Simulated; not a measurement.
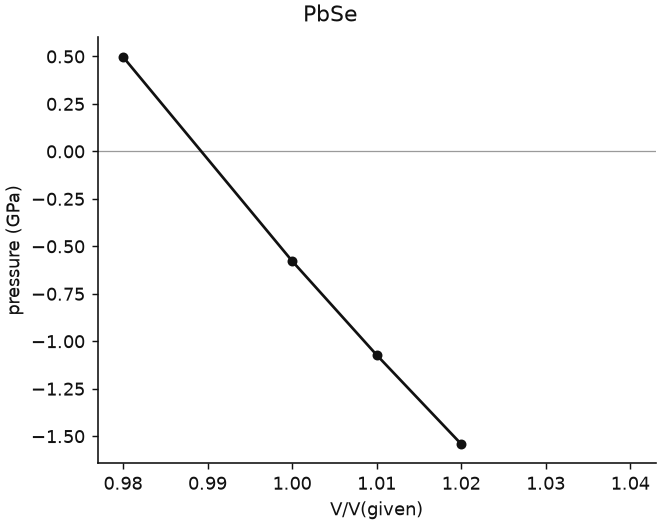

The plot gives the computed pressure against V/V(given) for PbSe, space group Fm-3m (No. 225).

Cell as given: a = 4.331 Å, b = 4.331 Å, c = 4.331 Å, α = 60.00°, β = 60.00°, γ = 60.00°; 2 atoms.

How it was computed, with an electronic-structure code: periodic Kohn-Sham DFT of a crystal at fixed atoms, scaled to the stated factor times the given cell; pressure positive in compression. Level: PBEsol, no spin-orbit coupling.

```tsv
setting	value
method	all-electron PAW
relativity	scalar
k mesh	9×9×9
occupations	Fermi–Dirac
smearing width	0.01 eV
nucleus	Gaussian
```

V(given) is 28.71 Å³/atom.

The point at V/V(given) 1.04 is left out of the plot. What does the calculation give there?

```tsv
V/V(given)	pressure (GPa)
1.04	-2.406
```

Note: no spin-orbit coupling on heavy atoms; small gap, it may come from the mesh.

Time and hardware: 5 timed runs behind this (inputs of 2 atoms) needed 3.4 to 6.7 s of wall time each (median 3.5 s), on one thread of Arm Neoverse V2. The hosts were shared with other jobs. The program was a development build.
